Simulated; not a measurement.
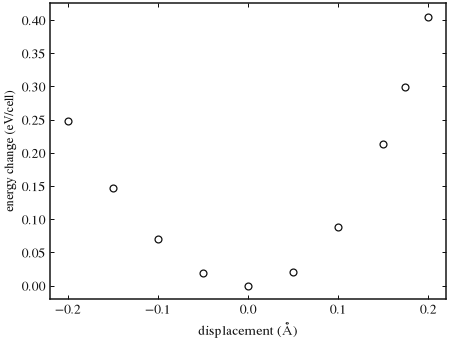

The picture above shows the energy change against displacement for AlGaN₂, space group P-4m2 (No. 115).

Starting cell:
```xyz
4
Lattice="3.1409 0.0000 0.0000 0.0000 3.1409 0.0000 0.0000 0.0000 4.4238" Properties=species:S:1:pos:R:3 pbc="T T T"
Al    1.5704    1.5704    2.2119
Ga    0.0000    0.0000    0.0000
N     1.5704    0.0000    3.2660
N     0.0000    1.5704    1.1579
```

Method: all atoms of one element of a crystal moved along a line, all else fixed, by plane-wave density functional theory with PAW datasets, free energies less that of the undisturbed cell, pressure positive in compression; scalar-relativistic. Level: LDA, no spin polarisation.

| setting | value |
| --- | --- |
| wave cutoff | 420 eV |
| k mesh | 8×8×6 |
| occupations | Gaussian |
| smearing width | 0.05 eV |
| k shift | (0, 0, 0) (mesh steps) |
| start | as given |
| moved element | Ga |
| direction | (−0.8049, 0, −0.5934) (Cartesian unit vector) |

From this curve and the settings, what does the calculation give for the force along the direction (sum over moved atoms), pressure and gap on the k mesh at the same points?

The force along the direction (sum over moved atoms) falls from 2.21 eV/Å at displacement −0.200 Å to −4.62 eV/Å at 0.200 Å, and changes sign near 0.000 Å. The pressure goes from −3.223 GPa at displacement −0.200 Å to −1.772 GPa at 0.200 Å, not monotonically, with a low of −4.971 GPa at 0.000 Å. The gap on the k mesh stays open and runs from 2.267 eV at displacement −0.200 Å to 2.395 eV at 0.200 Å, with its largest value, 2.856 eV, at 0.000 Å.

```csv
displacement (Å),force along the direction (sum over moved atoms) (eV/Å),pressure (GPa),gap on the k mesh (eV)
-0.200,2.21,-3.223,2.267
-0.150,1.80,-3.906,2.514
-0.100,1.31,-4.459,2.665
-0.050,0.71,-4.833,2.783
0.000,0.00,-4.971,2.856
0.050,-0.86,-4.810,2.790
0.100,-1.88,-4.278,2.687
0.150,-3.12,-3.296,2.554
0.175,-3.84,-2.608,2.479
0.200,-4.62,-1.772,2.395
```

Limits of the calculation: reference crystal is not relaxed.

Run times: 10 of the runs behind this (LDA single point; inputs of 4 atoms) took 10 to 17 s of wall time each (median 14 s), on one thread of AMD EPYC (Zen 3) or Intel Xeon at 2.5 GHz (Skylake/Cascade Lake). Launch command: `dft run input.yaml --threads 1 --pin off --max-ram 2560MiB --backend cpu --events-out ev --progress --plain --runs-dir out`. The hosts were shared, so the times are rough. The program was a development build.
